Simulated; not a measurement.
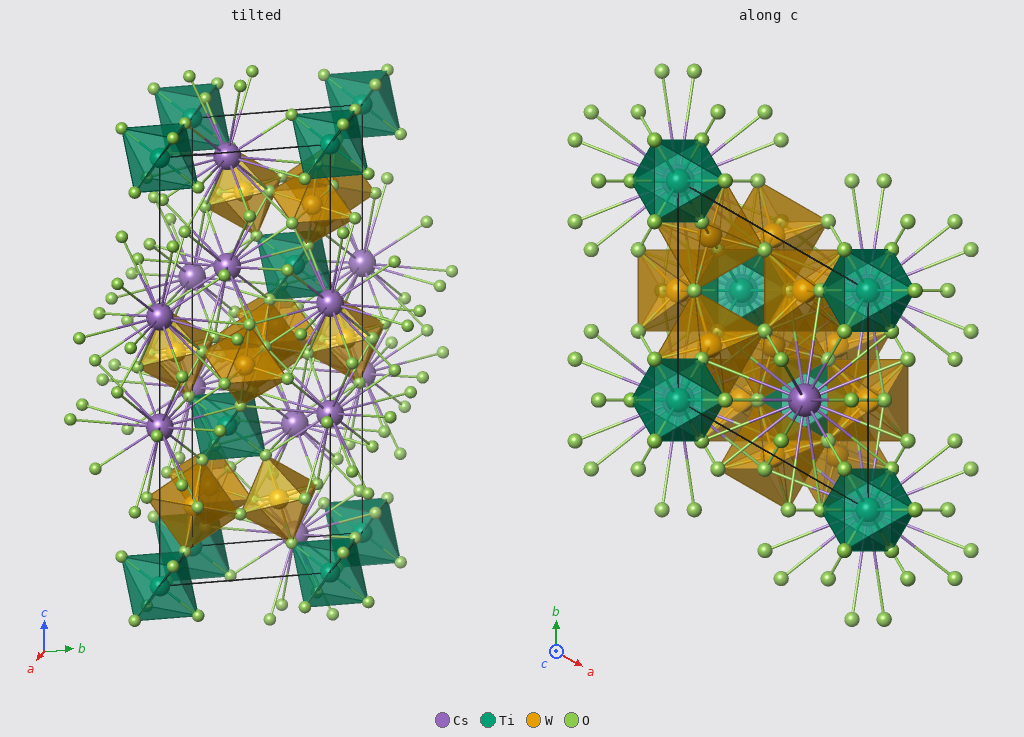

The image is a polyhedral drawing of a crystal, viewed slightly off an axis and along the c axis. The lines enclose the conventional unit cell; boundary atoms appear with their images. A few atoms beyond the faces are included.

Cs$_{2}$TiW$_{3}$O$_{12}$, space group R-3m (No. 166), a = 7.283 Å, b = 7.283 Å, c = 17.699 Å, α = 90.00°, β = 90.00°, γ = 120.00°. The cell started as a structure listed in the Materials Project. Earlier steps of the study, as a rule a relaxation of our own, may have changed the cell and positions, so they can lie some per cent off the listed ones. A calculation with the program used it as input.

This one geometry was computed with an electronic-structure code (DFT, plane waves, PAW) at five levels of theory: r2SCAN, PBE0, PBE with spin-orbit coupling, HSE06 and PBE. It was relaxed beforehand with r2SCAN.

Which level gives the highest pressure at this volume, and what does that say about its equilibrium volume?

Answer. Highest: PBE with spin-orbit coupling (4.4 GPa) and PBE (4.6 GPa), which points to the largest equilibrium volume. Lowest, with the smallest volume: PBE0 (-1.8 GPa) and HSE06 (-1.8 GPa). Levels within 0.5 GPa of each other can't be told apart.

How does the band gap change with the level of theory?

Answer. PBE with spin-orbit coupling: a gap of 2.48 eV, indirect; PBE: a gap of 2.64 eV, indirect; r2SCAN: a gap of 2.93 eV, indirect; HSE06: a gap of 3.85 eV, indirect; PBE0: a gap of 4.59 eV, indirect.

Collect the results in a table.

Answer.
| level | cutoff (eV) | k-mesh of the run's cell | gap (eV) | pressure (GPa) |
| --- | --- | --- | --- | --- |
| r2SCAN | 500 | 4×4×4 | 2.93 | 0.0 |
| PBE0 | 420 | 4×4×4 | 4.59 | -1.8 |
| PBE with spin-orbit coupling | 420 | 4×4×4 | 2.48 | 4.4 |
| HSE06 | 420 | 4×4×4 | 3.85 | -1.8 |
| PBE | 420 | 4×4×4 | 2.64 | 4.6 |

Gaps are taken on the k-mesh or band path of each run.

Cost: 5 timed runs behind this (inputs of 18 atoms) needed 4.3 s to 2.2 min of wall time each (median 6.5 s), on one NVIDIA H100 GPU, with 4 threads of AMD EPYC 7R13 (Zen 3). For example: PBE band structure, 4.3 s; r2SCAN single point, 5.1 s; PBE0 single point, 2 min; HSE06 single point, 2.2 min. This isn't a like-for-like benchmark. The hosts were shared, and the program was a development build.
